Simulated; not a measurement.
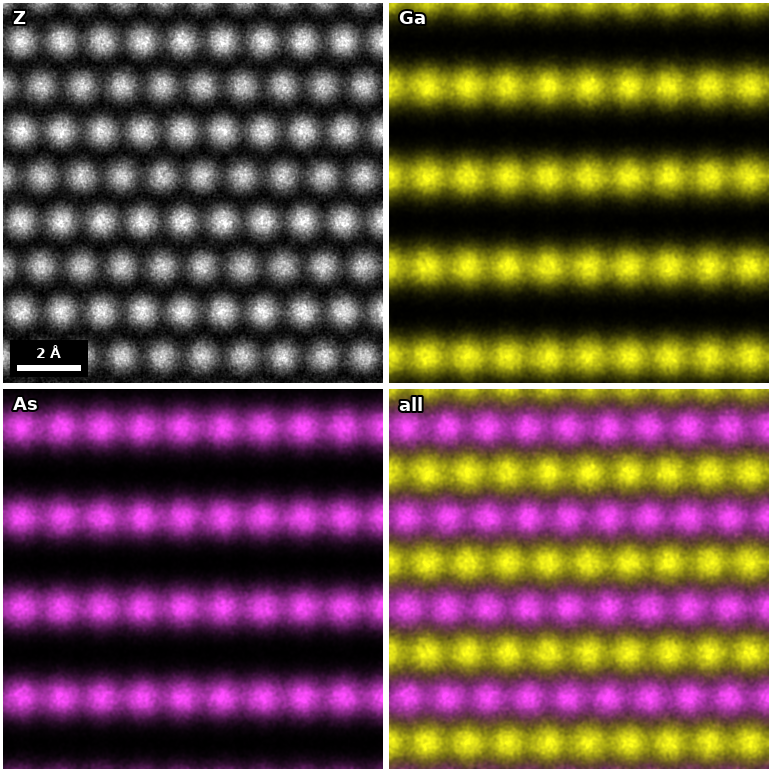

A crystal along [210]. Panel Z: The image is simulated as a sum over atoms of Z^1.8, blurred by a 0.80 Å probe (no channelling). Shot noise was added. The other panels are simulated element maps (the number of atoms of one element along the beam, blurred by 1.0 Å, with counting noise; each on its own scale, no channelling); the last overlays them.

> Which columns does each element occupy?

The projected cell (1.27 × 2.84 Å, 90°) holds 2 columns: 1 of Ga and 1 of As. No column is shared by two of the mapped elements.

The crystal is GaAs (F-43m, No. 216). Atomic positions: a calculation's input that goes back to an entry of the Crystallography Open Database (an earlier step may have relaxed or displaced it).

Run time: the PBEsol single point behind this took 5.9 s of wall time on 4 threads of Intel Xeon at 2.5 GHz (Skylake/Cascade Lake). Shared host; development build.
